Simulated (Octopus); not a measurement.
System: fcc Sc, space group Fm-3m (No. 225), 1 atom in the primitive cell. The cell is scaled at fixed shape and fractional positions; at the middle volume, cubic a = 4.520 Å. Octopus 16.4; PBE, pseudodojo_pbe (PseudoDojo 0.5, PBE), no spin polarisation, no spin-orbit coupling, 10×10×10 k mesh, Fermi-Dirac smearing of 0.05 eV.

It is a metal. At 23.09 Å³/atom some levels near the Fermi level are L single above at +0.36 eV, X single below at −0.71 eV, L single below at −1.83 eV and Γ band bottom at −5.30 eV (named by k point, degeneracy and side).

How does each level move against the Fermi level from 21.70 Å³/atom to 24.47 Å³/atom?

L single above goes from +0.52 to +0.23 eV, X single below goes from −0.81 to −0.63 eV, L single below goes from −1.90 to −1.77 eV and Γ band bottom goes from −5.39 to −5.20 eV. The Fermi level lies 5.39 eV above the band bottom at the smallest volume and 5.20 eV at the largest, a power law of about V^−0.30.

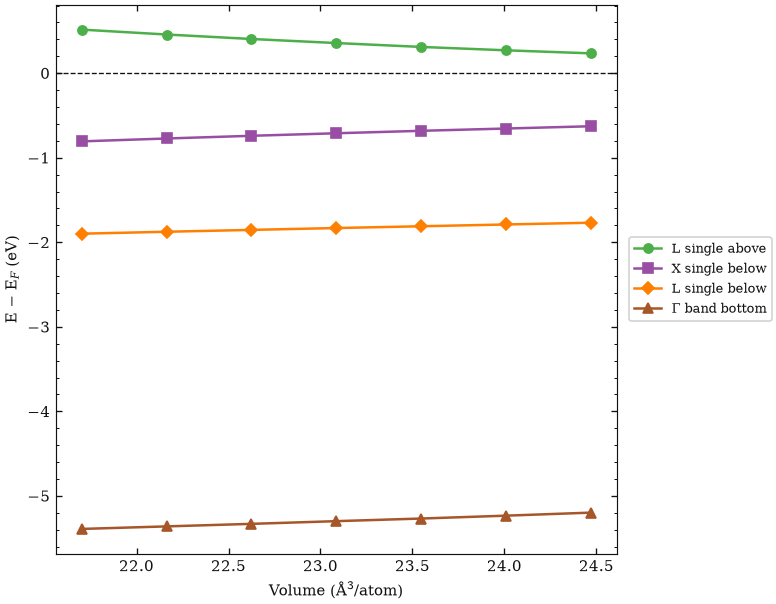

Levels at named k points against volume, from the Fermi level of each run. Each is named by its point, its degeneracy (spin aside) and its side of the Fermi level at the middle volume, where it is the nearest level on that side; the band bottom is the lowest valence level above the core-like shells.

| volume | L single above (eV) | X single below (eV) | L single below (eV) | Γ band bottom (eV) |
| --- | --- | --- | --- | --- |
| 21.70 Å³/atom | 0.52 | −0.81 | −1.90 | −5.39 |
| 22.16 Å³/atom | 0.46 | −0.77 | −1.88 | −5.36 |
| 22.62 Å³/atom | 0.40 | −0.74 | −1.85 | −5.33 |
| 23.09 Å³/atom | 0.36 | −0.71 | −1.83 | −5.30 |
| 23.55 Å³/atom | 0.31 | −0.68 | −1.81 | −5.27 |
| 24.01 Å³/atom | 0.27 | −0.66 | −1.79 | −5.23 |
| 24.47 Å³/atom | 0.23 | −0.63 | −1.77 | −5.20 |

This isn't the form of Sc at room conditions, which is hcp. The k mesh is thin for a metal, so its Fermi level is uncertain. The Fermi level is that of this mesh and smearing.

Cost: 7 timed runs behind this (PBE equation of state) took 2.7 to 3 min of wall time each (median 2.9 min), on one thread of Arm Neoverse V1. Launch command: `OMP_NUM_THREADS=1 octopus > out.log`. The hosts were shared, so the times are rough.
